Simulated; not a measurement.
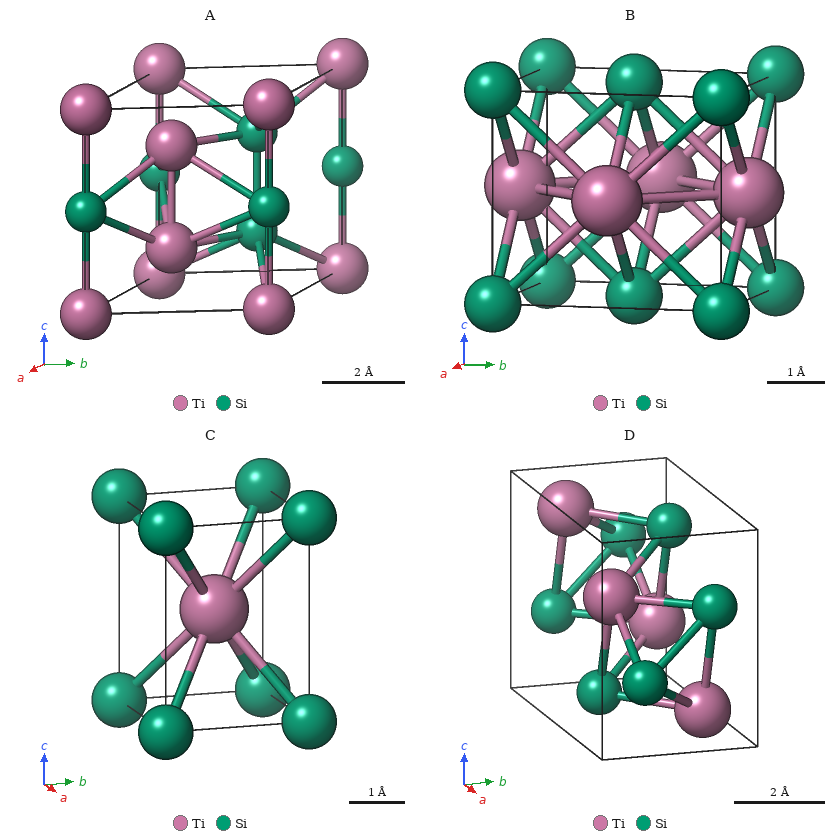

Four structures of TiSi, each relaxed to rest (conventional cells in solid outline, small ones repeated, each panel with its own scale). Method: DFT PBE, scalar-relativistic, plane waves, PAW, without spin polarisation.

### Give the type and space group of each panel.

A: 6 atoms a cell on a primitive hexagonal lattice, P-6m2; B: 4 atoms a cell on a base-centred orthorhombic lattice, Cmmm; C: CuAu (L1₀) type, P4/mmm; D: 8 atoms a cell on a primitive orthorhombic lattice, Pnma.

### Which of these is lowest in energy, and how far above it do the others lie?

D, then B (+241 meV/atom), C (+252 meV/atom) and A (+616 meV/atom), energies at zero smearing.

### Collect the results in a table.

| panel | structure | E − E(lowest) (meV/atom) | volume (Å³/atom) | gap (eV) |
| --- | --- | --- | --- | --- |
| D | Pnma | 0 | 14.9 | metal |
| B | Cmmm | 241 | 14.6 | metal |
| C | P4/mmm | 252 | 14.5 | metal |
| A | P-6m2 | 616 | 15.1 | metal |

Some of these may be structure types tried for this composition rather than known phases, and the most stable form need not be among them. Gaps are taken on the k-mesh, the band path or extra points of each run.

Cost: 4 timed runs behind this (PBE cell relaxation; inputs of 2 to 16 atoms) took 54 s to 4.3 min of wall time each, on 1 to 2 threads of various AMD EPYC and Intel Xeon processors. Launch command of the longest: `dft run input.yaml --threads 2 --pin off --max-ram 5120MiB --backend cpu --events-out ev --progress --plain --runs-dir out`. The hosts were shared with other jobs. The program was a development build.
